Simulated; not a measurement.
## Al2Cu: a changed input and its effect

System: Al2Cu (I4/mcm, 6 atoms in the cell).
Method of the first run: DFT, PBE, plane waves, PAW, no spin polarisation.

The structure derives from a Materials Project entry. Text and figures count atoms from 1; the logs count them from 0 in places.

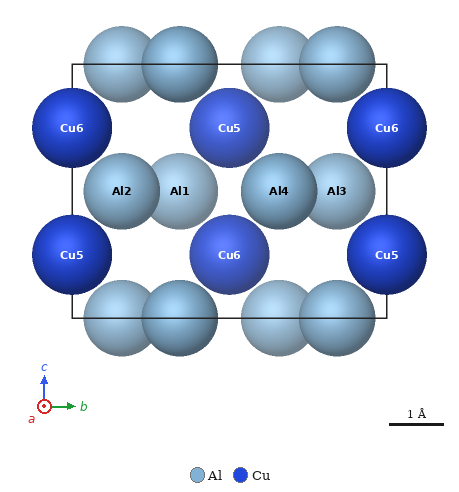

Fig. 1: The input geometry (spheres-only view of the cell 2 times as large as that of the calculation, set on its symmetry axes, along the a axis; atoms are numbered from 1 in the order of the input).

**Input file, the first run**
```yaml
crystal:
  lattice:
    - [-2.9307777546, 2.9307777546, 2.3637027985]
    - [2.9307777546, -2.9307777546, 2.3637027985]
    - [2.9307777546, 2.9307777546, -2.3637027985]
  atoms:
    - { symbol: Al, position: [0.8421275857, 0.6578724143, 0.5] }
    - { symbol: Al, position: [0.6578724143, 0.1578724143, 0.8157448286] }
    - { symbol: Al, position: [0.3421275857, 0.8421275857, 0.1842551714] }
    - { symbol: Al, position: [0.1578724143, 0.3421275857, 0.5] }
    - { symbol: Cu, position: [0.25, 0.25, 0.0] }
    - { symbol: Cu, position: [0.75, 0.75, 0.0] }
basis:
  ecutwfc: 420
kpoints:
  mp_grid: { grid: [10, 10, 10] }
hamiltonian:
  xc: pbe
scf:
  occupations: { method: gaussian, width: 0.1 }
  convergence: { dr2_threshold: 1.0e-11 }
output:
  forces: true
  eigenvalues: true
  stress: true
```

Command:
```bash
dft run input.yaml --threads 1 --pin off --max-ram 2560MiB --backend cpu --events-out ev --progress --plain --runs-dir out
```

Hardware: 1 thread of Intel Xeon (Granite Rapids), 128 GiB of memory available, shared host.

**Output, shortened to warnings, some set-up lines, iterations and results (the first run)**
```
Basis set: ecut = 420 eV, 1559 PW (Γ), exchange–correlation on 64×64×64 points (8 copies of the dense FFT grid, shifted against one another)
Symmetry: 16 space group operations
k-points: 102 of 1000
Initial density: superposition of atomic densities (neutral atoms: chi_scale 0, normalization atom), corrected by the library's trained network
[...]
SCF iter   1: F=—  HF=-15401.060768 eV  |F-HF|=—  |Δ(HF+E_count)|=         —  Δρ=4.73e-3  dr2=1.55e-2  ethr=1.77e-3  ⟨swp⟩=7.9  Hψ=15915  notcnv=0  defer=1
SCF iter   2: F=—  HF=-15401.060114 eV  |F-HF|=—  |Δ(HF+E_count)|=   6.54e-4  Δρ=1.46e-3  dr2=1.36e-3  ethr=3.10e-5  ⟨swp⟩=2.4  Hψ=5197  notcnv=0  defer=1
SCF iter   3: F=—  HF=-15401.059790 eV  |F-HF|=—  |Δ(HF+E_count)|=   3.24e-4  Δρ=8.55e-4  dr2=1.04e-3  ethr=2.71e-6  ⟨swp⟩=2.1  Hψ=4669  notcnv=0  defer=1
SCF iter   4: F=—  HF=-15401.059688 eV  |F-HF|=—  |Δ(HF+E_count)|=   1.02e-4  Δρ=3.57e-4  dr2=1.91e-4  ethr=2.08e-6  ⟨swp⟩=1.6  Hψ=3299  notcnv=0  defer=1
SCF iter   5: F=—  HF=-15401.059662 eV  |F-HF|=—  |Δ(HF+E_count)|=   2.66e-5  Δρ=5.36e-5  dr2=4.75e-6  ethr=3.82e-7  ⟨swp⟩=2.1  Hψ=4114  notcnv=0  defer=1
SCF iter   6: F=—  HF=-15401.059647 eV  |F-HF|=—  |Δ(HF+E_count)|=   1.47e-5  Δρ=1.81e-5  dr2=2.45e-7  ethr=9.50e-9  ⟨swp⟩=2.0  Hψ=4723  notcnv=0  defer=1
SCF iter   7: F=—  HF=-15401.059647 eV  |F-HF|=—  |Δ(HF+E_count)|=   3.41e-8  Δρ=4.37e-6  dr2=1.13e-8  ethr=4.91e-10  ⟨swp⟩=1.7  Hψ=3642  notcnv=0  defer=1
SCF iter   8: F=—  HF=-15401.059647 eV  |F-HF|=—  |Δ(HF+E_count)|=   2.83e-9  Δρ=1.09e-6  dr2=6.15e-10  ethr=2.26e-11  ⟨swp⟩=2.2  Hψ=4961  notcnv=0  defer=1
SCF iter   9: F=—  HF=-15401.059647 eV  |F-HF|=—  |Δ(HF+E_count)|=  8.91e-11  Δρ=1.84e-7  dr2=1.80e-11  ethr=1.23e-12  ⟨swp⟩=1.6  Hψ=3508  notcnv=0  defer=1
SCF iter  10: F=-15401.059647 eV  HF=-15401.059647 eV  |F-HF|=7.28e-12  |Δ(HF+E_count)|=  9.09e-12  Δρ=2.29e-8  dr2=4.37e-13  ethr=1.00e-12  ⟨swp⟩=8.3  Hψ=14875  notcnv=0
SCF 1 converged in 10 iterations: F = -15401.059647 eV  dr2 = 4.37e-13
SCF converged after 10 iterations
Free energy (F): -15401.059647 eV
Harris-Foulkes:  -15401.059647 eV  (|F-HF|=7.28e-12)
Internal energy: -15401.050613 eV  (E = F + TS)
E sigma→0 (E₀):  -15401.055130 eV
Entropy (-TS):   -0.009034 eV (-1.506 meV/atom)
Fermi energy:    11.713913 eV
--- Per-component energies (eV) ---
  E_band       = -880.145649
  E_kinetic    = 700.079025
  E_local      = -12182.928499  (includes V_loc(G=0)·N_el)
  E_nonlocal   = 807.435876
  E_hartree    = 5523.622799
  E_xc         = -344.648696
  E_vxc        = -355.818930  (∫ρ·V_xc dr)
  E_paw        = -5183.303875  (= ΣΔE_a)
  E_vpaw       = -896.159325  (= ΣTr[D̂ρ^β])
  E_aug_tail   = 0.000563  (compensation charges beyond the density's cutoff)
  E_ewald      = -4721.307807
  E_smearing   = -0.009034  (= −TS)
  E_closure    = 0.000000  (closes the sum)
  Σ components = -15401.059647   (vs F -15401.059647, Δ=0.00e0)
--- Forces (eV/Å), atoms counted from 1 ---
  atom   1  Al    -0.00090872     0.00090872     0.00000000
  atom   2  Al    -0.00090872    -0.00090872     0.00000000
  atom   3  Al     0.00090872     0.00090872     0.00000000
  atom   4  Al     0.00090872    -0.00090872     0.00000000
  atom   5  Cu     0.00000000     0.00000000     0.00000000
  atom   6  Cu     0.00000000     0.00000000     0.00000000
  max |Σ_I F_I| component: 3.47e-18 eV/Å
--- Stress (GPa, compression-positive) ---
       11.999143       0.000000       0.000000
        0.000000      11.999143       0.000000
        0.000000       0.000000      11.962537
  P = ⅓ Tr σ = 11.9869 GPa (119.869 kbar)
```

For the second run the input was changed thus:
```diff
-    - [-2.9307777546, 2.9307777546, 2.3637027985]
-    - [2.9307777546, -2.9307777546, 2.3637027985]
-    - [2.9307777546, 2.9307777546, -2.3637027985]
+    - [-2.7659237252, 2.7659237252, 2.2257327879]
+    - [2.7659237252, -2.7659237252, 2.2257327879]
+    - [2.7659237252, 2.7659237252, -2.2257327879]
-    - { symbol: Al, position: [0.8421275857, 0.6578724143, 0.5] }
-    - { symbol: Al, position: [0.6578724143, 0.1578724143, 0.8157448286] }
-    - { symbol: Al, position: [0.3421275857, 0.8421275857, 0.1842551714] }
-    - { symbol: Al, position: [0.1578724143, 0.3421275857, 0.5] }
+    - { symbol: Al, position: [0.8434994924, 0.6565005076, 0.5] }
+    - { symbol: Al, position: [0.6565005076, 0.1565005076, 0.8130010152] }
+    - { symbol: Al, position: [0.3434994924, 0.8434994924, 0.1869989848] }
+    - { symbol: Al, position: [0.1565005076, 0.3434994924, 0.5] }
-  convergence: { dr2_threshold: 1.0e-11 }
+  convergence: { dr2_threshold: 1.0e-05 }
```

Predict how the results change.

With the same functional and potentials, the second run lies 386.6 meV per atom higher. The pressure goes from 11.99 to 49.98 GPa. The volume per atom goes from 13.54 to 11.35 Å³. The SCF takes 6 iterations against 10. The plane waves at Γ go from 1559 to 1319.

**Output, shortened to warnings, some set-up lines, iterations and results (the second run)**
```
Warning: scf.convergence.dr2_threshold = 1e-5 eV is looser than this run's default, which is 1e-7 eV or tighter. The error in the forces grows as the threshold's square root, so leave the key out unless less accurate forces are enough
Warning: output.stress: scf.convergence.dr2_threshold = 1e-5 eV is looser than the 6e-10 eV advised for a printed stress (1e-10 eV for each atom of the cell: 6). What an SCF threshold leaves in a stress goes as its square root, and in the free energy as the threshold itself, and one threshold admits the most on a small cell: of the crystals measured, under no hybrid functional and no lock of the …
Basis set: ecut = 420 eV, 1319 PW (Γ), exchange–correlation on 64×64×64 points (8 copies of the dense FFT grid, shifted against one another)
Symmetry: 16 space group operations
k-points: 102 of 1000
Initial density: superposition of atomic densities (neutral atoms: chi_scale 0, normalization atom), corrected by the library's trained network
[...]
SCF iter   1: F=—  HF=-15398.741637 eV  |F-HF|=—  |Δ(HF+E_count)|=         —  Δρ=4.96e-3  dr2=1.56e-2  ethr=1.77e-3  ⟨swp⟩=8.6  Hψ=16536  notcnv=0  defer=1
SCF iter   2: F=—  HF=-15398.743084 eV  |F-HF|=—  |Δ(HF+E_count)|=   1.45e-3  Δρ=5.40e-3  dr2=9.68e-3  ethr=3.12e-5  ⟨swp⟩=2.0  Hψ=5739  notcnv=0  defer=30
SCF iter   3: F=—  HF=-15398.740530 eV  |F-HF|=—  |Δ(HF+E_count)|=   2.55e-3  Δρ=1.42e-3  dr2=1.68e-3  ethr=1.94e-5  ⟨swp⟩=2.0  Hψ=4297  notcnv=0  defer=30
SCF iter   4: F=—  HF=-15398.740290 eV  |F-HF|=—  |Δ(HF+E_count)|=   2.39e-4  Δρ=3.23e-4  dr2=9.16e-5  ethr=3.37e-6  ⟨swp⟩=2.0  Hψ=4646  notcnv=0  defer=30
SCF iter   5: F=-15398.740270 eV  HF=-15398.740272 eV  |F-HF|=2.63e-6  |Δ(HF+E_count)|=   1.79e-5  Δρ=1.20e-4  dr2=5.56e-6  ethr=1.83e-7  ⟨swp⟩=2.0  Hψ=4370  notcnv=0  …
SCF iter   6: F=-15398.740272 eV  HF=-15398.740272 eV  |F-HF|=2.01e-7  |Δ(HF+E_count)|=   5.27e-7  Δρ=2.32e-5  dr2=2.53e-7  ethr=1.11e-8  ⟨swp⟩=5.6  Hψ=12773  notcnv=0
SCF 1 converged in 6 iterations: F = -15398.740272 eV  dr2 = 2.53e-7
SCF converged after 6 iterations
Free energy (F): -15398.740272 eV
Harris-Foulkes:  -15398.740272 eV  (|F-HF|=2.01e-7)
Internal energy: -15398.732869 eV  (E = F + TS)
E sigma→0 (E₀):  -15398.736570 eV
Entropy (-TS):   -0.007403 eV (-1.234 meV/atom)
Fermi energy:    14.544263 eV
--- Per-component energies (eV) ---
  E_band       = -775.410655
  E_kinetic    = 719.771311
  E_local      = -11725.264543  (includes V_loc(G=0)·N_el)
  E_nonlocal   = 808.104413
  E_hartree    = 5340.190965
  E_xc         = -353.555739
  E_vxc        = -367.521143  (∫ρ·V_xc dr)
  E_paw        = -5181.550452  (= ΣΔE_a)
  E_vpaw       = -890.937619  (= ΣTr[D̂ρ^β])
  E_aug_tail   = 0.000616  (compensation charges beyond the density's cutoff)
  E_ewald      = -5006.429440
  E_smearing   = -0.007403  (= −TS)
  E_closure    = 0.000000  (closes the sum)
  Σ components = -15398.740272   (vs F -15398.740272, Δ=0.00e0)
--- Forces (eV/Å), atoms counted from 1 ---
  atom   1  Al     0.00620632    -0.00620632    -0.00000000
  atom   2  Al     0.00620632     0.00620632     0.00000000
  atom   3  Al    -0.00620632    -0.00620632     0.00000000
  atom   4  Al    -0.00620632     0.00620632    -0.00000000
  atom   5  Cu     0.00000000     0.00000000     0.00000000
  atom   6  Cu     0.00000000     0.00000000     0.00000000
  max |Σ_I F_I| component: 6.94e-18 eV/Å
--- Stress (GPa, compression-positive) ---
       49.998663       0.000000      -0.000000
        0.000000      49.998663      -0.000000
        0.000000       0.000000      49.942732
  P = ⅓ Tr σ = 49.9800 GPa (499.800 kbar)
```

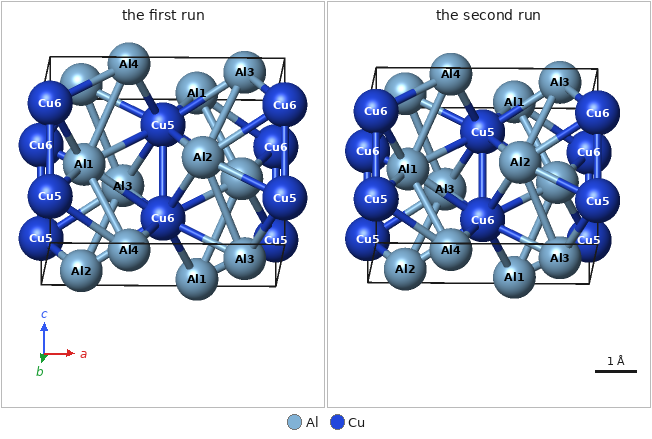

Fig. 2: The two input geometries at one scale (ball-and-stick view of the cell 2 times as large as that of the calculation, set on its symmetry axes, seen at an oblique angle). The largest moves relative to the cell, 0.011 Å, are those of Al1, Al2, Al3 and Al4. Cu stays in place. (The mean shift of all atoms is removed.) The drawn cell changes as follows: a = b 5.862 → 5.532 Å (−5.6 %), c 4.727 → 4.451 Å (−5.8 %); the volume changes by −16.1 %. Among the contacts that change: Al1–Al4 2.617 → 2.449 Å, Al1–Cu5 2.505 → 2.366 Å, Cu5–Cu6 2.364 → 2.226 Å.

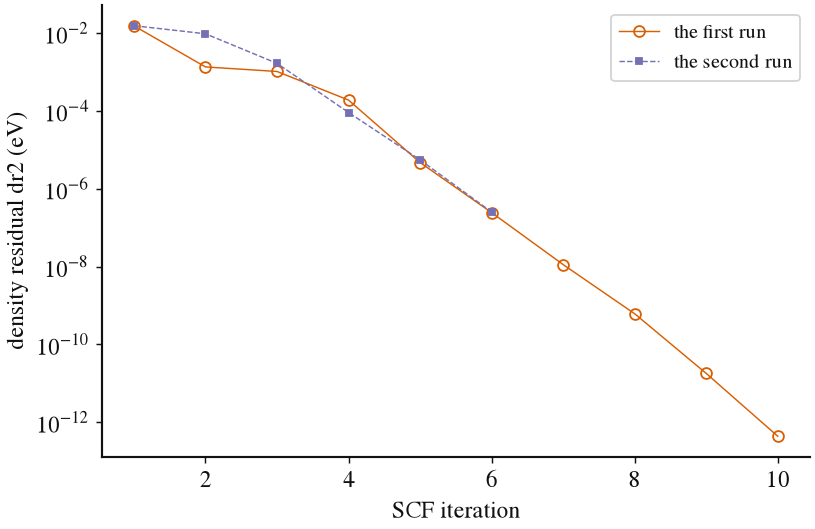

Fig. 3: Convergence of the two runs: density residual dr2 against the SCF iteration. The first run takes 10 iterations in all, and the second run takes 6.

**The two runs side by side**

| quantity | the first run | the second run |
| --- | --- | --- |
| outcome | converged | converged |
| free energy per atom (eV) | −2566.8433 | −2566.4567 |
| energy per atom, smearing taken to zero (eV) | −2566.8425 | −2566.4561 |
| gap on the mesh (eV) | 0.00 | 0.00 |
| pressure (GPa) | 11.99 | 49.98 |
| volume per atom (Å³) | 13.54 | 11.35 |
| largest force (eV/Å) | 0.001 | 0.009 |
| SCF iterations | 10 | 6 |
| irreducible k-points | 102 | 102 |
| plane waves at Γ | 1559 | 1319 |
| wall time (shared host) | 7.5 s | 5.7 s |

For the first run: The cell is under a pressure of 12.0 GPa at this level, so it is not at its volume of zero pressure. For the second run: These settings are looser than, or depart from, a standard set-up, so the numbers are not reference values for this system. Warnings: the SCF threshold is loose for the printed forces; the SCF threshold is looser than advised for the printed stress.
